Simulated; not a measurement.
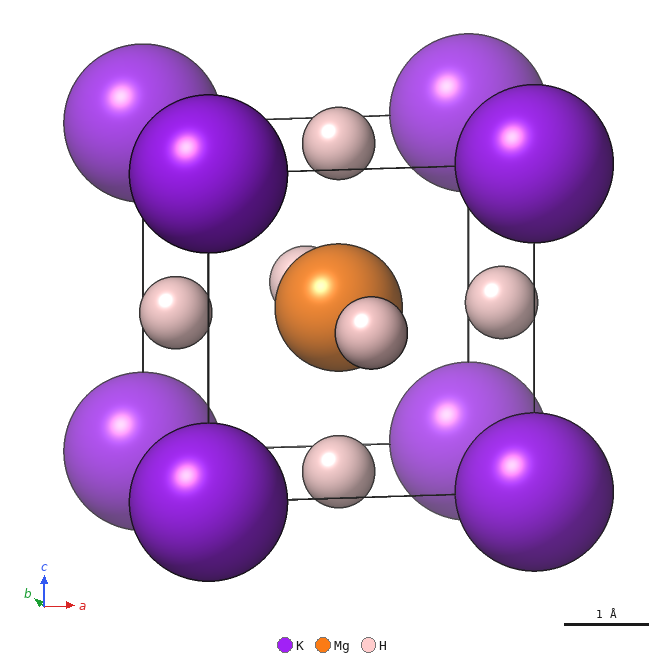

This spheres-only model is shown slightly off an axis. The frame is the conventional unit cell; atoms at its boundary are shown with their periodic copies.

KMgH₃, cubic perovskite, space group Pm-3m (No. 221), a = 3.992 Å, b = 3.992 Å, c = 3.992 Å, α = 90.00°, β = 90.00°, γ = 90.00°. Starting structure: a structure as deposited in the Crystallography Open Database. Earlier steps of the study, as a rule a relaxation of our own, may have changed the cell and positions, so they can lie some per cent off the listed ones. It was the input of a calculation with the program.

This one geometry was computed with an electronic-structure code (DFT, plane waves, PAW) at six levels of theory: LDA, r2SCAN0, PBE0, dielectric-dependent PBE0 (fraction 1/eps_inf of PBE), PBE and HSE06. It was relaxed beforehand with r2SCAN.

**Which level gives the highest pressure at this volume, and what does that say about its equilibrium volume?**

Highest: PBE (0.9 GPa), which points to the largest equilibrium volume. Lowest, with the smallest volume: LDA (-2.2 GPa). Levels within 0.5 GPa of each other can't be told apart.

**How does the band gap change with the level of theory?**

LDA: a gap of 2.14 eV, indirect; PBE: a gap of 2.54 eV, indirect; HSE06: a gap of 3.56 eV, indirect; PBE0: a gap of 4.28 eV, indirect; dielectric-dependent PBE0 (fraction 1/eps_inf of PBE): a gap of 4.51 eV, indirect; r2SCAN0: a gap of 4.74 eV, indirect.

**Collect the results in a table.**

| level | cutoff (eV) | k-mesh of the run's cell | gap (eV) | pressure (GPa) |
| --- | --- | --- | --- | --- |
| LDA | 420 | 6×6×6 | 2.14 | -2.2 |
| r2SCAN0 | 500 | 4×4×4 | 4.74 | -0.3 |
| PBE0 | 420 | 4×4×4 | 4.28 | 0.2 |
| dielectric-dependent PBE0 (fraction 1/eps_inf of PBE) | 420 | 4×4×4 | 4.51 | 0.1 |
| PBE | 420 | 6×6×6 | 2.54 | 0.9 |
| HSE06 | 420 | 4×4×4 | 3.56 | 0.2 |

Gaps are taken on the k-mesh, the band path or extra points of each run.

Cost: 6 timed runs behind this (inputs of 5 atoms) needed 0.75 to 13 s of wall time each (median 8 s), on 2 threads of AMD EPYC 7R13 (Zen 3), plus one NVIDIA H100 GPU for 4 of the runs. Of these: LDA single point, 0.75 s on 2 threads; PBE band structure, 1.2 s on 2 threads; PBE0 single point, 7.4 s on one NVIDIA H100 GPU, with 2 threads; HSE06 single point, 8.6 s on one NVIDIA H100 GPU, with 2 threads; r2SCAN0 single point, 13 s on one NVIDIA H100 GPU, with 2 threads. This isn't a like-for-like benchmark. The hosts were shared, and the program was a development build.
